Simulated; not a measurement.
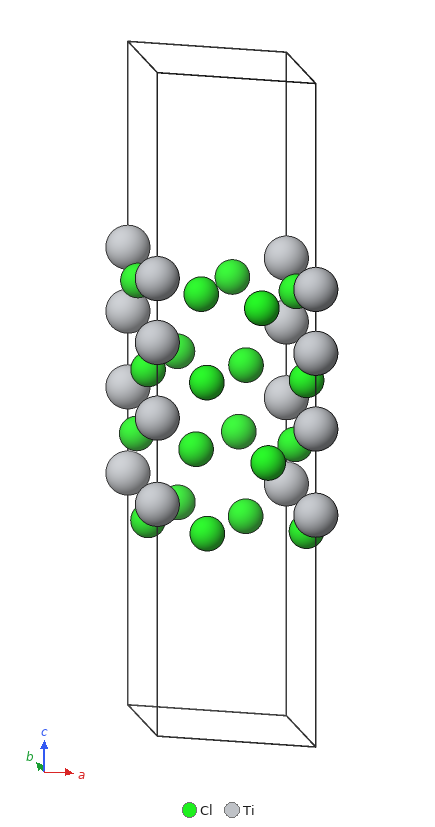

View from the side at a slight tilt, drawn as a spheres-only model. Lines trace the edges of the simulation cell.

TiCl3, a = 6.21 Å, b = 6.21 Å, c = 24.89 Å, α = 90.00°, β = 90.00°, γ = 120.00°.

All computed values are from DFT PBE+D3(BJ), scalar-relativistic, plane waves, PAW. Settings: a kinetic-energy cutoff of 420 eV, k-points on a 6×6×1 grid, Gaussian smearing of 0.1 eV, collinear spins. The state is ferrimagnetic, in a cell of 16 atoms.

Question: What is the band gap, if any?

Answer: A semiconductor at this level, with a gap of 0.25 eV on the k-mesh (the true edges may lie between mesh points, so the gap can be somewhat smaller).

The model was built from a structure based on an entry of the Crystallography Open Database, from which, or from its relaxed cell, a slab was cut. The atoms were relaxed in a fixed cell with DFT PBE+D3(BJ), scalar-relativistic, plane waves, PAW.

Run time: the PBE+D3(BJ) relaxation behind this (16 atoms in its input) took 8.1 min on 2 threads of Intel Xeon Platinum 8488C (Sapphire Rapids), with a peak memory of 1.8 GiB. The host was shared, so the time is rough. The program was a development build.
